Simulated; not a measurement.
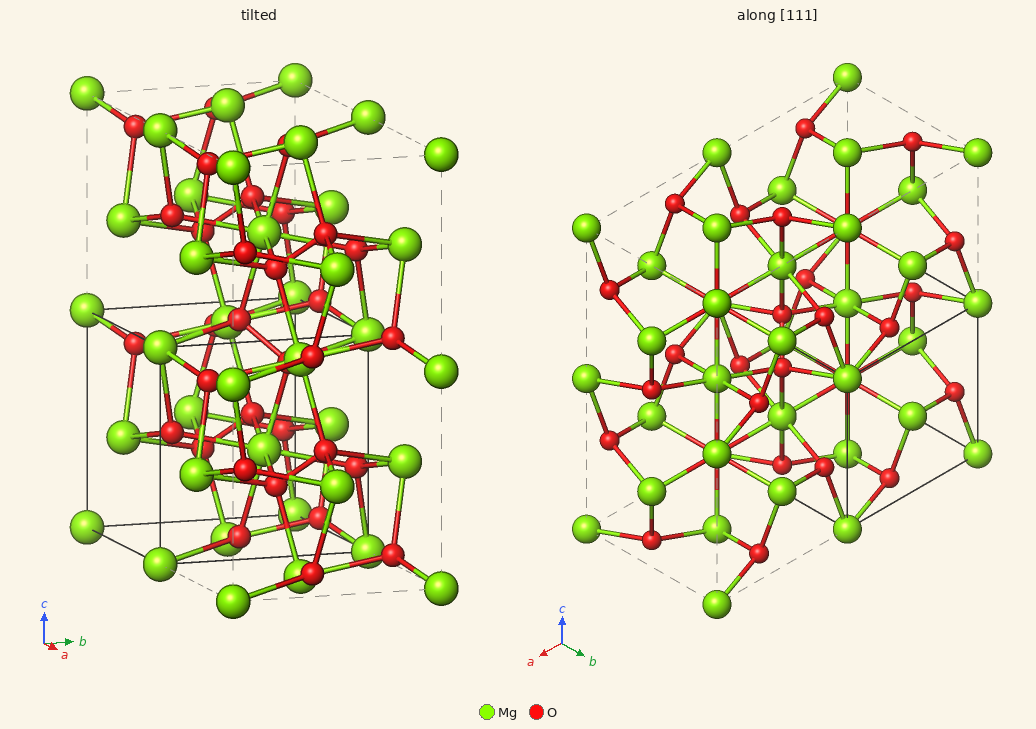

The crystal in a ball-and-stick representation, seen slightly off an axis and along [111]. The drawing covers 2×1×2 cells, and the solid lines enclose one conventional unit cell.

- The compound is MgO2.
- Space group Pa-3 (No. 205), lattice primitive cubic.
- This arrangement goes by the name pyrite.
- The cell comprises 4 formula units: 4 Mg, 8 O.
- Numbers of contacts at bonding distance: Mg 6 and O 4.

Source of the structure: a structure listed in the Materials Project. The final geometry of a relaxation with DFT PBE, scalar-relativistic, plane waves, PAW is shown.

Cost: the PBE cell relaxation behind this (12 atoms in its input) took 79 s of wall time on one thread of Intel Xeon at 2.5 GHz (Skylake/Cascade Lake), with a peak memory of 0.44 GiB. The host was shared, and the program was a development build.
